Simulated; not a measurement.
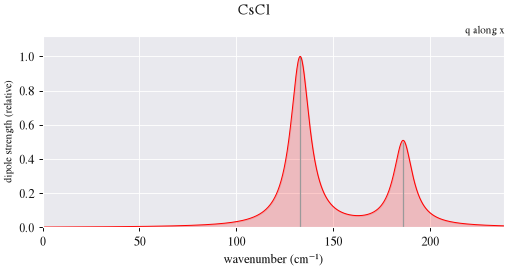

The picture above shows the polar optical modes, transverse and longitudinal, approaching the zone centre along x for CsCl, space group Pm-3m (No. 221). Lines are broadened by Lorentzians of 12 cm⁻¹ full width; the spectrum is scaled to its strongest line.

The given structure:
```
CELL_PARAMETERS angstrom
3.88102 0.00000 0.00000
0.00000 3.88102 0.00000
0.00000 0.00000 3.88102
ATOMIC_POSITIONS crystal
Cs 0.00000 0.00000 0.00000
Cl 0.50000 0.50000 0.50000
```

Method: optical phonons of an insulator on the approach to the zone centre along x, y and z with the field of polar modes, imaginary frequencies are negative, field response on a mesh refined by the program; plane waves with PAW datasets. Level: LDA, no spin polarisation.

wave cutoff 420 eV; k mesh 6×6×6; occupations fixed; pressure 2 GPa.

### Which of the stronger lines are transverse and which longitudinal?

The transverse (TO, twofold) lines lie at 133.0 and the longitudinal (LO) ones at 186.2 cm⁻¹, the same along x, y and z by the cubic symmetry.

The LDA phonon run behind this took 19 s on one thread (processor not recorded). Command: `dft run input.yaml --threads 1 --pin off --max-ram 1228MiB --backend cpu --events-out ev --progress --plain --runs-dir out`. The program was a development build.
